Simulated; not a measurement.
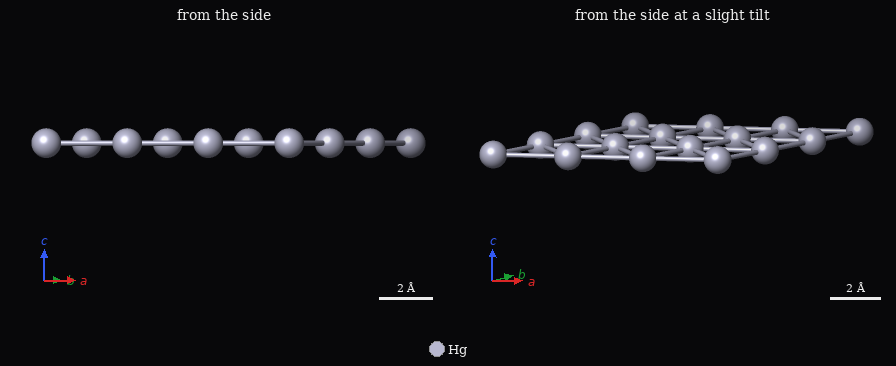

A ball-and-stick picture of a periodic sheet, seen from the side and from the side at a slight tilt. The surface normal points up in side views; the vacuum is left out. 4×3 cells are drawn in the plane, with atoms at the edges repeated.

The cell holds 1 Hg.

> What is its extent along the surface normal?

About 0.0 Å from the lowest to the highest atom.

> How are the atoms bonded?

The Hg atoms are each bonded to six Hg at about 3.1 Å. The contacts within bonding distance build Hg layers parallel to the surface.

Source of the structure: a structure listed in the Materials Project. The cell was then strained or its atoms displaced on purpose. It went into a calculation with the program.

Time and hardware: the PBEsol single point behind this took 7.7 s on one thread (processor not recorded). The program was a development build.
